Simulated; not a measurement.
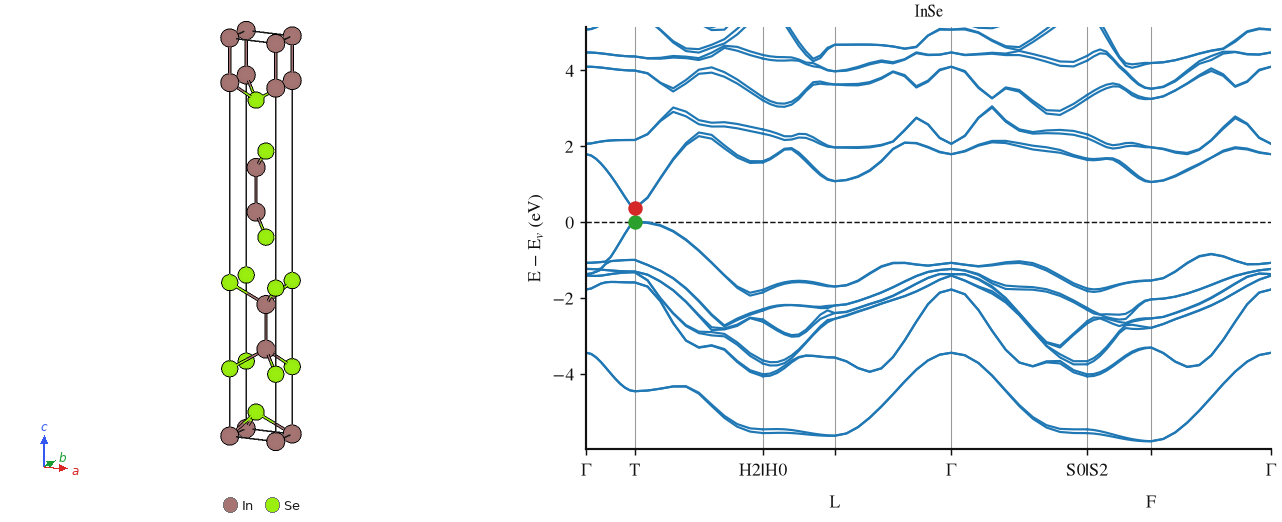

Describe the figure.

Band structure of InSe, space group R3m (No. 160), 4 atoms in the cell, InSe type, beside the structure. Method: DFT PBE, spin-orbit coupling, plane waves, PAW, 8×8×8 k mesh, 420 eV cutoff, Gaussian smearing of 0.05 eV. Energies are counted from the top of the valence band.

A semiconductor. The gap along this path is 0.35 eV and direct: both edges lie at T. The top valence band spans 1.9 eV and the lowest conduction band 1.9 eV. The direct gaps are 0.35 eV at T, 2.86 eV at Γ and 2.77 eV at L.

Time and hardware: the PBE single point with spin-orbit coupling behind this took 61 s on 8 threads of Intel Xeon Platinum 8375C (Ice Lake). Shared host; development build.
